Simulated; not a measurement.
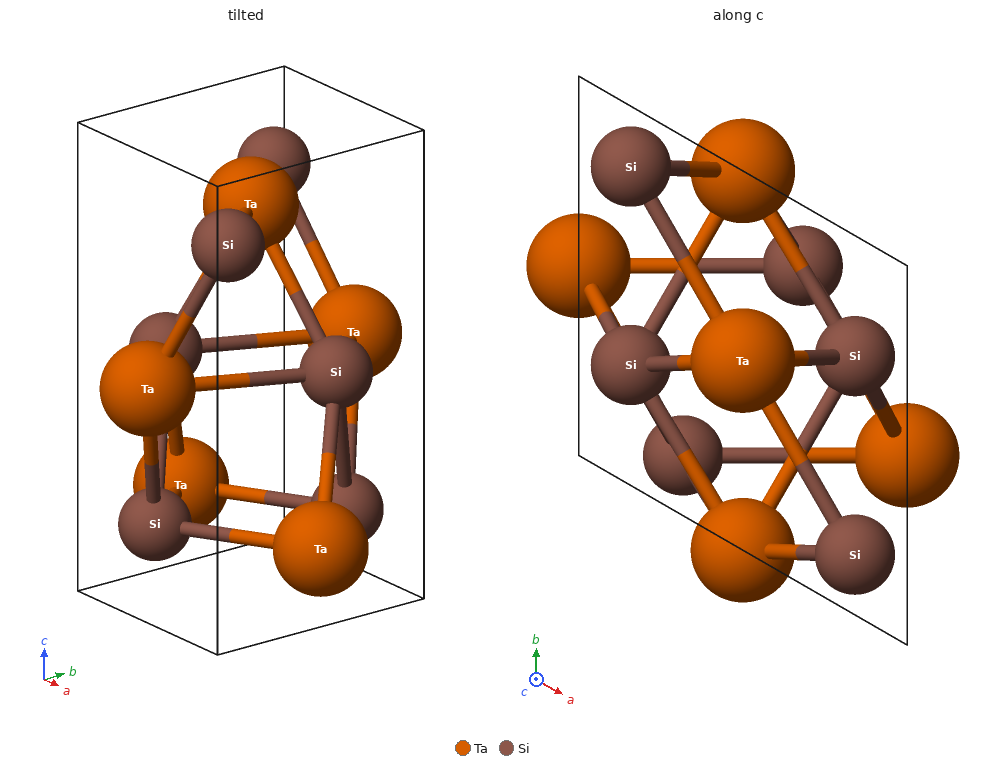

Drawn in the ball-and-stick manner and seen slightly off an axis and along the c axis. The wireframe shows the conventional unit cell. Cell: a = 4.81 Å, b = 4.81 Å, c = 6.60 Å, α = 90.00°, β = 90.00°, γ = 120.00°.

Its origin is a structure as deposited in the Crystallography Open Database. Earlier steps of the study may have refined or changed the cell and positions. The program was used for an electronic-structure calculation on it.

Describe the crystal.

Chemical formula TaSi2. It is primitive hexagonal, space group P6_222 (No. 180). One cell contains 3 Ta, 6 Si, 9 atoms in all. Within bonding distance, the neighbour counts come to Ta 10 and Si 8. Some metal-metal contacts may not be counted.

Theory: DFT PBE, scalar-relativistic, plane waves, PAW. Numerical settings: wavefunction cutoff 420 eV, a 12×12×6 sampling of the Brillouin zone, Gaussian smearing of 0.1 eV, no spin polarisation.

Classify it as metallic or gapped, with the value.

No gap: in this calculation bands cross the Fermi level.

State the Bader charges by element.

Ta +0.87 e; Si -0.43 e.

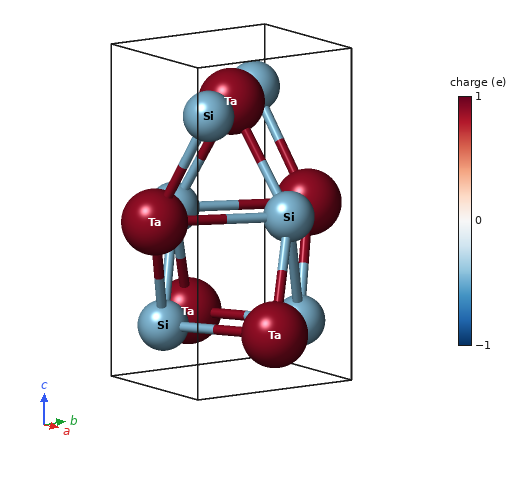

The atoms coloured by those charges. The run's cell of 9 atoms is drawn.

Are forces and stress small enough to call this relaxed?

Yes. All forces vanish to within 0.01 eV/Å. The pressure is 0.0 GPa, close to zero.

The PBE single point behind this (9 atoms in its input) took 2.6 min of wall time on one thread of Intel Xeon 6975P-C (Granite Rapids), with a peak memory of 0.88 GiB. The command was `dft run input.yaml --threads 1 --pin off --max-ram 2560MiB --backend cpu --events-out ev --progress --plain --runs-dir out`. The host was shared, so the time is rough. The program was a development build.
